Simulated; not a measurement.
**Geometry relaxation of LiNbO3 (part 2 of 2)**

Continued. System: LiNbO3 (R3c, 10 atoms in the cell). Method: DFT PBE, scalar-relativistic, plane waves, PAW, no spin polarisation; cutoff 420 eV, 6×6×6 k-mesh, Gaussian smearing of 0.02 eV. The structure derives from an entry of the Crystallography Open Database. It belongs to a series of runs on one base structure; here: volume × 0.94, shape and atoms relaxed.

Geometry of the input (Å; fractional positions):
```
2.5400  1.4665  4.5824
-2.5400  1.4665  4.5824
0.0000  -2.9330  4.5824
Li 0.2819  0.2819  0.2819
Li 0.7819  0.7819  0.7819
Nb 0.0001  0.0001  0.0001
Nb 0.5001  0.5001  0.5001
O  0.1060  0.3644  0.7195
O  0.7195  0.1060  0.3644
O  0.3644  0.7195  0.1060
O  0.2195  0.8644  0.6060
O  0.8644  0.6060  0.2195
O  0.6060  0.2195  0.8644
```

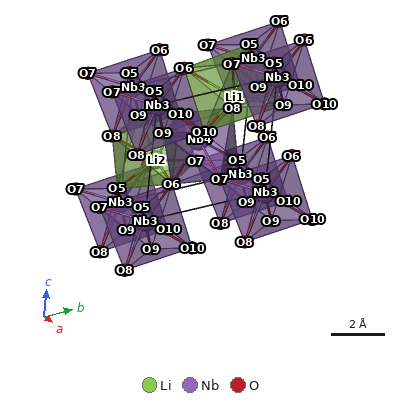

**Figure 1.** The geometry at step 4 of the log (polyhedral view of the reduced cell, seen slightly off an axis; polyhedra are completed across the faces of the cell; atoms are numbered from 1 in the order of the input).

```
basis re-selected at this cell: Δ(F+E_penalty+E_count) = +1.349e-4 eV, ΔP = +0.002 GPa vs the last step (what re-selecting the basis moved, of the pressure what is left beyond the Pulay correction that the steps carried, after the strain that the cell walked since its last selection, with what the two solves' SCF thresholds leave and, on support functions, any second-order correction that the steps lacked; it is no measure of the basis error at this ecutwfc). This SCF's stress stands 1.62e-3 GPa from its target on what of the cell is left free (relax.cell.stress_tol is 1.00e-1 GPa) and its largest allowed force component is 3.02e-3 eV/Å (relax.f_tol is 1.00e-2 eV/Å): within both
SCF converged after 5 iterations
Free energy (F): -12929.335973 eV
Harris-Foulkes:  -12929.335973 eV  (|F-HF|=7.28e-12)
Internal energy: -12929.335973 eV  (E = F + TS)
E sigma→0 (E₀):  -12929.335973 eV
Fermi energy:    9.524139 eV
--- Per-component energies (eV) ---
  E_band       = -491.131297
  E_kinetic    = 1891.611010
  E_local      = -4138.826123  (includes V_loc(G=0)·N_el)
  E_nonlocal   = 450.544972
  E_hartree    = 1390.346810
  E_xc         = -819.374220
  E_vxc        = -1023.601056  (∫ρ·V_xc dr)
  E_paw        = -7134.645270  (= ΣΔE_a)
  E_vpaw       = -451.568781  (= ΣTr[D̂ρ^β])
  E_aug_tail   = 0.014923  (compensation charges beyond the density's cutoff)
  E_ewald      = -4569.008075
  E_smearing   = -0.000000  (= −TS)
  E_closure    = 0.000000  (closes the sum)
  Σ components = -12929.335973   (vs F -12929.335973, Δ=0.00e0)
--- Forces (eV/Å), atoms counted from 1 ---
  atom   1  Li     0.00000000    -0.00000000    -0.00005833
  atom   2  Li     0.00000000     0.00000000    -0.00005833
  atom   3  Nb    -0.00000000     0.00000000     0.00302141
  atom   4  Nb     0.00000000     0.00000000     0.00302141
  atom   5  O     -0.00073683    -0.00051879    -0.00098798
  atom   6  O      0.00081770    -0.00037871    -0.00098798
  atom   7  O     -0.00008087     0.00089751    -0.00098798
  atom   8  O      0.00008087     0.00089751    -0.00098798
  atom   9  O      0.00073683    -0.00051879    -0.00098798
  atom  10  O     -0.00081770    -0.00037871    -0.00098798
  max |Σ_I F_I| component: 1.70e-6 eV/Å
--- Stress (GPa, compression-positive) ---
        7.553579      -0.000000       0.000000
       -0.000000       7.553579       0.000000
        0.000000       0.000000       7.551145
  P = ⅓ Tr σ = 7.5528 GPa (75.528 kbar)
--- Band table (eV; the first three rows and the last of 32) ---
  k-point 0: bands = ["-46.3857", "-46.3680", "-34.5793", "-34.5759", "-22.7265", "-22.7265", "-22.6488", "-22.5545", "-22.5545", "-22.4435", "-9.3180", "-8.6258", "-8.6258", "-7.6811", "-7.4364", "-7.4364", "3.2522", "3.2522", "3.3973", "3.5229", "3.5229", "4.5589", "5.5745", "5.6583", "5.6583", "6.3540", "6.8904", "6.8904", "7.0291", "7.0291", "7.1362", "7.1618", "7.6964", "7.6964", "11.3884", "11.3884", "11.8095", "12.8414", "12.8414", "13.0853", "15.3841", "15.6032", "15.6032", "17.7066"]
  k-point 1: bands = ["-46.3845", "-46.3692", "-34.5791", "-34.5761", "-22.7174", "-22.7157", "-22.6347", "-22.5680", "-22.5668", "-22.4571", "-9.2025", "-8.5638", "-8.5588", "-7.7538", "-7.5499", "-7.5309", "3.1761", "3.2754", "3.5647", "3.7779", "3.8060", "4.5539", "5.2646", "5.3843", "5.4649", "6.4155", "6.6327", "6.8994", "6.9843", "7.1312", "7.2531", "7.3082", "7.5433", "7.6138", "11.4136", "11.4302", "11.8296", "12.7890", "13.0132", "13.0245", "15.5392", "15.6521", "15.7466", "17.6272"]
  k-point 2: bands = ["-46.3812", "-46.3724", "-34.5786", "-34.5768", "-22.6902", "-22.6857", "-22.6036", "-22.6001", "-22.5963", "-22.4945", "-8.8856", "-8.3985", "-8.3751", "-7.9800", "-7.8227", "-7.7710", "3.3132", "3.4643", "3.8360", "4.2675", "4.3456", "4.5749", "4.5919", "5.0029", "5.2505", "5.9176", "6.3179", "6.5889", "7.1411", "7.2433", "7.2518", "7.3370", "7.5173", "7.6422", "11.4191", "11.6374", "12.1776", "12.4609", "12.9477", "12.9935", "15.6486", "16.0061", "16.4169", "17.4522"]
  k-point 31: bands = ["-46.3768", "-46.3768", "-34.5777", "-34.5777", "-22.6423", "-22.6423", "-22.6423", "-22.6423", "-22.5499", "-22.5499", "-8.5424", "-8.5424", "-8.0622", "-8.0622", "-8.0622", "-8.0622", "4.1728", "4.1728", "4.1728", "4.1728", "4.4227", "4.4227", "5.0745", "5.0745", "5.0745", "5.0745", "5.4859", "5.4859", "7.0214", "7.0214", "7.4252", "7.4252", "7.4252", "7.4252", "12.4142", "12.4142", "12.6123", "12.6123", "12.6123", "12.6123", "16.4330", "16.4330", "16.4330", "16.4330"]
--- Relaxed structure (6 steps of the walk, 6 accepted, 1 SCFs on fresh bases) ---
  F+E_penalty+E_count = -12929.33597333 eV   max|allowed force component| = 3.022e-3 eV/Å   (the final SCF, on the basis selected at the relaxed cell)
  cell:  # Å, volume = 102.4154 Å³
    - [2.538308481052792, 1.4654930848221392, 4.588658516083477]
    - [-2.538308481052792, 1.4654930848221392, 4.588658516083477]
    - [-7.834923362691385e-34, -2.9309861696442785, 4.588658516083477]
  atoms:
    - { symbol: Li, position: [0.2826340065868186, 0.2826340065868186, 0.2826340065868186] }
    - { symbol: Li, position: [0.7826340065868189, 0.7826340065868189, 0.7826340065868189] }
    - { symbol: Nb, position: [-0.00022762510891363724, -0.00022762510891363716, -0.00022762510891363683] }
    - { symbol: Nb, position: [0.49977237489108634, 0.49977237489108634, 0.49977237489108634] }
    - { symbol: O, position: [0.10140052871681954, 0.37060690538638497, 0.7174011844188908] }
    - { symbol: O, position: [0.7174011844188906, 0.10140052871681976, 0.3706069053863851] }
    - { symbol: O, position: [0.37060690538638497, 0.7174011844188907, 0.1014005287168196] }
    - { symbol: O, position: [0.21740118441889067, 0.8706069053863849, 0.6014005287168196] }
    - { symbol: O, position: [0.870606905386385, 0.6014005287168197, 0.21740118441889078] }
    - { symbol: O, position: [0.6014005287168195, 0.21740118441889056, 0.8706069053863851] }
```

Trajectory as extended XYZ (Å, eV, eV/Å), 7 frames, from step=1 to step=7:
```
10
Lattice="2.5400 1.4665 4.5824 -2.5400 1.4665 4.5824 0.0000 -2.9330 4.5824" Properties=species:S:1:pos:R:3:forces:R:3 step=1 energy=-12929.30456 pressure_GPa=10.72
Li    0.0000    0.0000    3.8756    0.0000   0.0000   0.0023
Li    0.0000    0.0000   10.7492    0.0000   0.0000   0.0023
Nb    0.0000    0.0000    0.0010    0.0000   0.0000  -0.2988
Nb    0.0000    0.0000    6.8746    0.0000   0.0000  -0.2988
O    -0.6565   -1.4204    5.4523   -0.2891   0.3016   0.0988
O     1.5583    0.1417    5.4523   -0.1167  -0.4011   0.0988
O    -0.9019    1.2787    5.4523    0.4057   0.0995   0.0988
O    -1.6382   -0.1878    7.7435   -0.4057   0.0995   0.0988
O     0.6565    1.5126    7.7435    0.2891   0.3016   0.0988
O     0.9817   -1.3248    7.7435    0.1167  -0.4011   0.0988
10
Lattice="2.5422 1.4677 4.5748 -2.5422 1.4677 4.5748 0.0000 -2.9354 4.5748" Properties=species:S:1:pos:R:3:forces:R:3 step=2 energy=-12929.33203 pressure_GPa=8.53
Li    0.0000    0.0000    3.8773    0.0000   0.0000  -0.0052
Li    0.0000    0.0000   10.7394    0.0000   0.0000  -0.0052
Nb    0.0000    0.0000    0.0028    0.0000   0.0000  -0.1334
Nb    0.0000    0.0000    6.8650    0.0000   0.0000  -0.1334
O    -0.6756   -1.4145    5.4398   -0.0899   0.0920   0.0462
O     1.5628    0.1222    5.4398   -0.0348  -0.1238   0.0462
O    -0.8873    1.2923    5.4398    0.1246   0.0318   0.0462
O    -1.6549   -0.1754    7.7272   -0.1246   0.0318   0.0462
O     0.6756    1.5209    7.7272    0.0899   0.0920   0.0462
O     0.9794   -1.3455    7.7272    0.0348  -0.1238   0.0462
10
Lattice="2.5363 1.4643 4.5960 -2.5363 1.4643 4.5960 0.0000 -2.9286 4.5960" Properties=species:S:1:pos:R:3:forces:R:3 step=3 energy=-12929.33560 pressure_GPa=7.54
Li    0.0000    0.0000    3.9021    0.0000   0.0000  -0.0029
Li    0.0000    0.0000   10.7962    0.0000   0.0000  -0.0029
Nb    0.0000    0.0000    0.0001    0.0000   0.0000  -0.0351
Nb    0.0000    0.0000    6.8942    0.0000   0.0000  -0.0351
O    -0.6832   -1.4077    5.4638   -0.0061  -0.0135   0.0127
O     1.5607    0.1122    5.4638    0.0147   0.0015   0.0127
O    -0.8775    1.2955    5.4638   -0.0086   0.0120   0.0127
O    -1.6588   -0.1688    7.7618    0.0086   0.0120   0.0127
O     0.6832    1.5210    7.7618    0.0061  -0.0135   0.0127
O     0.9756   -1.3521    7.7618   -0.0147   0.0015   0.0127
10
Lattice="2.5384 1.4655 4.5884 -2.5384 1.4655 4.5884 0.0000 -2.9311 4.5884" Properties=species:S:1:pos:R:3:forces:R:3 step=4 energy=-12929.33592 pressure_GPa=7.50
Li    0.0000    0.0000    3.8957    0.0000   0.0000  -0.0108
Li    0.0000    0.0000   10.7782    0.0000   0.0000  -0.0108
Nb    0.0000    0.0000   -0.0013    0.0000   0.0000  -0.0242
Nb    0.0000    0.0000    6.8812    0.0000   0.0000  -0.0242
O    -0.6848   -1.4108    5.4551    0.0060   0.0080   0.0117
O     1.5642    0.1123    5.4551   -0.0099   0.0012   0.0117
O    -0.8794    1.2985    5.4551    0.0040  -0.0092   0.0117
O    -1.6590   -0.1671    7.7493   -0.0040  -0.0092   0.0117
O     0.6848    1.5203    7.7493   -0.0060   0.0080   0.0117
O     0.9742   -1.3532    7.7493    0.0099   0.0012   0.0117
10
Lattice="2.5382 1.4654 4.5890 -2.5382 1.4654 4.5890 0.0000 -2.9309 4.5890" Properties=species:S:1:pos:R:3:forces:R:3 step=5 energy=-12929.33601 pressure_GPa=7.55
Li    0.0000    0.0000    3.8948    0.0000   0.0000  -0.0072
Li    0.0000    0.0000   10.7783    0.0000   0.0000  -0.0072
Nb    0.0000    0.0000   -0.0015    0.0000   0.0000  -0.0218
Nb    0.0000    0.0000    6.8820    0.0000   0.0000  -0.0218
O    -0.6840   -1.4106    5.4564   -0.0003   0.0067   0.0096
O     1.5636    0.1130    5.4564   -0.0056  -0.0036   0.0096
O    -0.8797    1.2976    5.4564    0.0059  -0.0030   0.0096
O    -1.6586   -0.1678    7.7510   -0.0059  -0.0030   0.0096
O     0.6840    1.5202    7.7510    0.0003   0.0067   0.0096
O     0.9746   -1.3525    7.7510    0.0056  -0.0036   0.0096
10
Lattice="2.5383 1.4655 4.5887 -2.5383 1.4655 4.5887 0.0000 -2.9310 4.5887" Properties=species:S:1:pos:R:3:forces:R:3 step=6 energy=-12929.33611 pressure_GPa=7.55
Li    0.0000    0.0000    3.8907    0.0000   0.0000  -0.0001
Li    0.0000    0.0000   10.7737    0.0000   0.0000  -0.0001
Nb    0.0000    0.0000   -0.0031    0.0000   0.0000   0.0030
Nb    0.0000    0.0000    6.8799    0.0000   0.0000   0.0030
O    -0.6833   -1.4110    5.4578   -0.0007  -0.0005  -0.0010
O     1.5636    0.1137    5.4578    0.0008  -0.0004  -0.0010
O    -0.8803    1.2973    5.4578   -0.0001   0.0009  -0.0010
O    -1.6580   -0.1682    7.7521    0.0001   0.0009  -0.0010
O     0.6833    1.5200    7.7521    0.0007  -0.0005  -0.0010
O     0.9747   -1.3518    7.7521   -0.0008  -0.0004  -0.0010
10
Lattice="2.5383 1.4655 4.5887 -2.5383 1.4655 4.5887 0.0000 -2.9310 4.5887" Properties=species:S:1:pos:R:3:forces:R:3 step=7 energy=-12929.33597 pressure_GPa=7.55
Li    0.0000    0.0000    3.8907    0.0000   0.0000  -0.0001
Li    0.0000    0.0000   10.7737    0.0000   0.0000  -0.0001
Nb    0.0000    0.0000   -0.0031    0.0000   0.0000   0.0030
Nb    0.0000    0.0000    6.8799    0.0000   0.0000   0.0030
O    -0.6833   -1.4110    5.4578   -0.0007  -0.0005  -0.0010
O     1.5636    0.1137    5.4578    0.0008  -0.0004  -0.0010
O    -0.8803    1.2973    5.4578   -0.0001   0.0009  -0.0010
O    -1.6580   -0.1682    7.7521    0.0001   0.0009  -0.0010
O     0.6833    1.5200    7.7521    0.0007  -0.0005  -0.0010
O     0.9747   -1.3518    7.7521   -0.0008  -0.0004  -0.0010
```

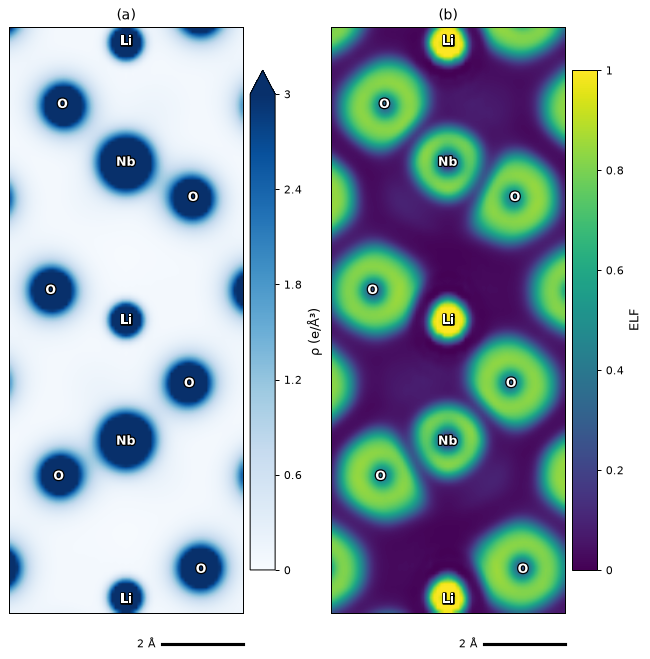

**Figure 2.** (a) valence electron density; (b) ELF on the (100) plane of the conventional cell. Atoms in the plane: Li, Nb and O. Nb–O (1.88 Å): the density is about 1.2 e/Å³ at the midpoint; the ELF peaks at about 0.80 in the valence shell of O, 0.5 Å from its nucleus, and drops to about 0.30 between the two atoms. Li–O (1.99 Å): ρ is about 0.32 e/Å³ halfway; the ELF is about 0.55 at the midpoint. Nb–O (2.12 Å): ρ at the midpoint is about 0.64 e/Å³; the ELF peaks at about 0.85 in the valence shell of O, 0.6 Å from its nucleus, and drops to about 0.20 between the two atoms. Li–O (2.22 Å): the density is about 0.2 e/Å³ at the midpoint; the ELF is about 0.40 at the midpoint, which marks a contact without a shared pair. Away from the nuclei the density in this plane falls to 0.02 e/Å³ at its lowest. The strong features right at Li and Nb lie inside the PAW spheres (semicore, d or f shells) and say nothing about bonding. The fields are those of the smooth PAW valence density.

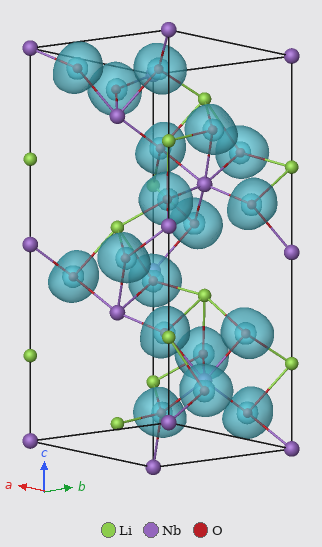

**Figure 3.** Isosurface of the electron localisation function at 0.7 (cyan), seen at an oblique angle. Only the valence region is drawn (cores and ρ < 0.01 e/Å³ removed). Sticks mark near contacts. The outline is the cell set on symmetry axes. Values along some short contacts: Nb–O (1.88 Å): the ELF peaks at about 0.80 in the valence shell of O, 0.5 Å from its nucleus, and drops to about 0.30 between the two atoms. Li–O (1.99 Å): the ELF is about 0.55 at the midpoint.

Results in brief:

```json
{"quantity": "outcome", "value": "converged"}
{"quantity": "space group (tolerance 0.01 Å)", "value": "R3c (161)"}
{"quantity": "electrons treated", "value": "68"}
{"quantity": "free energy", "value": "−12929.3360 eV"}
{"quantity": "Fermi energy", "value": "9.524 eV"}
{"quantity": "gap on the k-point mesh", "value": "3.62 eV"}
{"quantity": "pressure", "value": "7.55 GPa"}
{"quantity": "final volume", "value": "102.42 Å³"}
{"quantity": "largest force (length of the vector) at the end", "value": "0.003 eV/Å"}
{"quantity": "final cell", "value": "a = 5.445 Å, b = 5.445 Å, c = 5.445 Å, α = 55.57°, β = 55.57°, γ = 55.57°"}
{"quantity": "wall time", "value": "92 s (CPU time 2.9 min)"}
{"quantity": "peak memory", "value": "0.48 GiB"}
```

Remarks:

The cell is under a pressure of 7.6 GPa at this level, so it is not at its volume of zero pressure.
